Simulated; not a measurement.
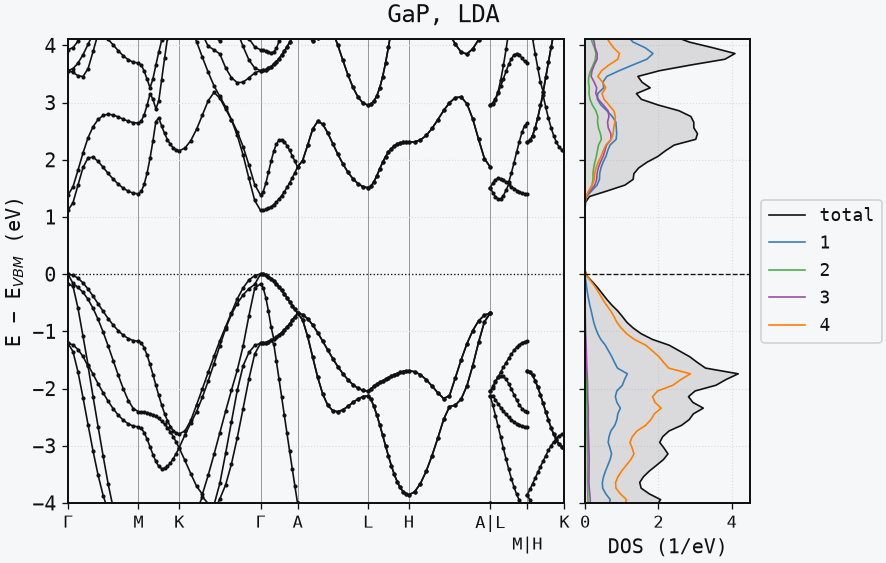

Band structure and density of states. Energies are counted from the top of the valence band. The partial curves are projected on Löwdin-orthogonalised atomic shells.

Calculation on GaP, space group P6_3mc (No. 186), 4 atoms in the cell; a = 3.88 Å, b = 3.88 Å, c = 6.39 Å, α = 90.00°, β = 90.00°, γ = 120.00°.

DFT LDA, scalar-relativistic, plane waves, PAW, no spin polarisation, 12×12×4 k mesh, 420 eV cutoff, Gaussian smearing of 0.02 eV.

**The numbered curves are projections. Which is which? The candidates: Ga 4p, Ga 4s, P 3p, P 3s.**

1 is Ga 4p; 2 is P 3s; 3 is Ga 4s; 4 is P 3p.

**Is there a gap? Give its size, its kind and where the band edges lie.**

The bands leave a gap. The gap along this path is 1.11 eV and direct: both edges lie at Γ.

Timing: the LDA single point behind this (4 atoms in its input) took 94 s on one thread of Arm Neoverse V1, with a peak memory of 0.45 GiB. The host was shared, and the program was a development build.
